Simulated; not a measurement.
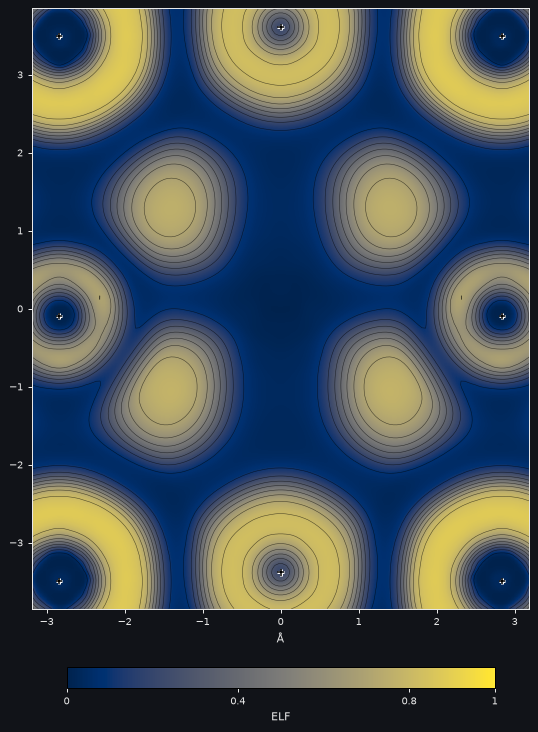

The electron localisation function on a plane through atoms (crosses mark nuclei in the plane).

Level of theory: DFT, HSE06, plane waves, PAW.

Candidates:
A. BaTiO3, a = 5.68 Å, b = 5.68 Å, c = 6.99 Å, α = 90.00°, β = 90.00°, γ = 120.00°. Space group R3m; started from the measured structure prototype, which need not be the ambient phase; computed pressure about −2 GPa in this cell; computed without spin polarisation.
B. SiC, a = 3.02 Å, b = 5.05 Å, c = 3.08 Å, α = 90.00°, β = 118.29°, γ = 90.00°. Space group P2₁; a structure from a database of computed crystals, not necessarily the ambient phase; started from the database structure prototype, which need not be the ambient phase; changed on purpose from its base cell (shear xy strain +4.0%).
C. GaN, a = 3.05 Å, b = 3.05 Å, c = 5.18 Å, α = 90.00°, β = 90.00°, γ = 120.00°. Space group P6₃mc; started from the measured structure prototype, which need not be the ambient phase; changed on purpose from its base cell (biaxial xy strain -4.2%); computed pressure about 20 GPa in this cell.

**Which system is this?**

Candidate A: BaTiO3 on the (100) plane of the conventional cell, which holds Ba, Ti and O. Ba–O (2.84 Å): the ELF is about 0.10 at the midpoint; an ionic contact with no shared pair.

Timing: 3 timed runs behind this (HSE06 single point; inputs of 4 to 5 atoms) took 34 to 50 s of wall time each, on 4 threads of Arm Neoverse V1. Launch command: `dft run input.yaml --threads 4 --pin off --max-ram 5529MiB --backend cpu --events-out ev --progress --plain --runs-dir out`. The hosts were shared, and the program was a development build.
